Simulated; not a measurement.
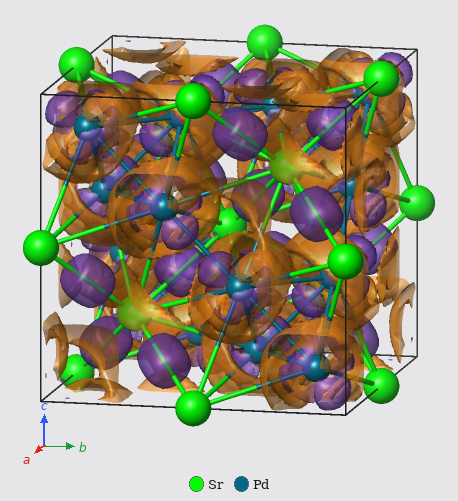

Figure. SrPd2. Density of the crystal less the densities of its Sr sublattice and of the rest (Pd), each computed alone with the atoms in place (the rest without spin, the Sr sublattice without): orange surfaces at +0.015 and purple ones at −0.015 e/Å³, in the conventional cell seen slightly off an axis (the regions close to the nuclei are left out). Cores are masked to 1.0 Å (Sr) and 0.9 Å (Pd).

Space group Fd-3m; the calculation finds a residual pressure of about 4 GPa at this fixed cell.

Computed with DFT PBE, scalar-relativistic, plane waves, PAW.

Core electrons are frozen (PAW), so the fields are smoothed inside the atomic spheres.

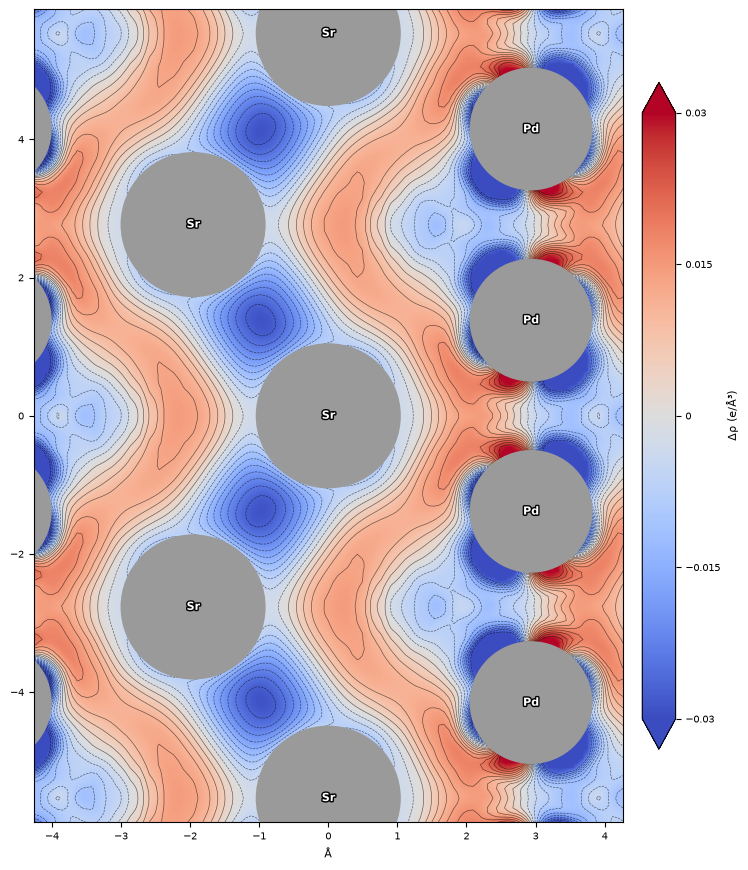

Second picture: a map on the (101) plane of the conventional cell, with grey discs over the atomic cores.

How does charge move when the Sr sublattice is put in?

Over the whole cell, outside the masked cores, the largest gain lies at the edge of the masked core of Pd, and the largest loss lies at the edge of the masked core of Pd.
About 0.5 e is rearranged for each Sr atom.
By Bader's partition Sr carries +1.27 e, so it gives electrons to the rest. Among metals such charges hang on how the charge between the atoms is shared out.

How much energy binds the Sr sublattice to the rest, with both frozen?

E(crystal) − E(Sr sublattice) − E(rest) is −5.3 eV for each Sr atom (negative: bound). The references are the frozen sublattices, not the elements, so this isn't a formation energy. A moment in a sublattice run without spin would make it less negative.

Run times: 27 s (whole crystal), 16 s (the rest) and 11 s (sublattice Sr), on 2 threads of Arm Neoverse N1, on a shared host.
